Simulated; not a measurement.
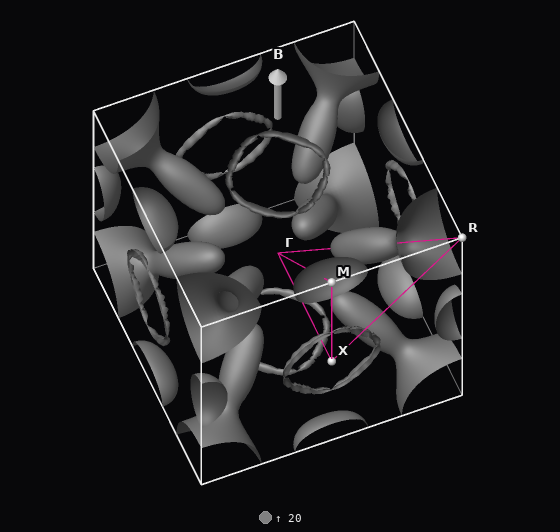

A band of GdTl (space group Pm-3m, No. 221) with a closed pocket at the Fermi level (other bands may have more); the arrow B points along ⟨100⟩. One band is drawn. The brighter face of a sheet looks towards empty states. Conventional cell: a = 3.81 Å, b = 3.81 Å, c = 3.81 Å, α = 90.00°, β = 90.00°, γ = 90.00°.

Method: DFT PBEsol, scalar-relativistic, plane waves, PAW; levels and slopes on a dense k mesh at the converged density. Collinear spin polarisation. The levels come from a k mesh of 30×30×30 points. Cell and positions as given, without relaxation. The cell comes from a database of computed structures, not from a measurement.

Q: Estimate the largest cross-section normal to ⟨100⟩, and the quantum-oscillation frequency for a field along ⟨100⟩, of the pocket of spin-up band 20 at R.

A: The electron pocket of spin-up band 20 at R: about 0.46 Å⁻², so F = ħA/2πe ≈ 4.8 kT; it holds 0.087 electrons per cell.

The f electrons are treated as band states by a semilocal functional, which places them too near the Fermi level in most such compounds. The run ends with a net moment of 7.2 μB a cell, the order reached from its starting moments, not necessarily the lowest. Spin-orbit coupling is left out; with Gd and Tl it can split, shift or remove sheets. Necks and pockets thinner than about two mesh steps aren't resolved, so separate pockets may in truth be joined.

A run of the calculation behind this (2 atoms in its input) took 45 s of wall time on one thread of Intel Xeon 6975P-C (Granite Rapids), with a peak memory of 1.2 GiB. The command was `dft run input.yaml --threads 1 --pin off --max-ram 3072MiB --backend cpu --events-out ev --progress --plain --runs-dir out`. The host was shared, so the time is rough. The program was a development build.
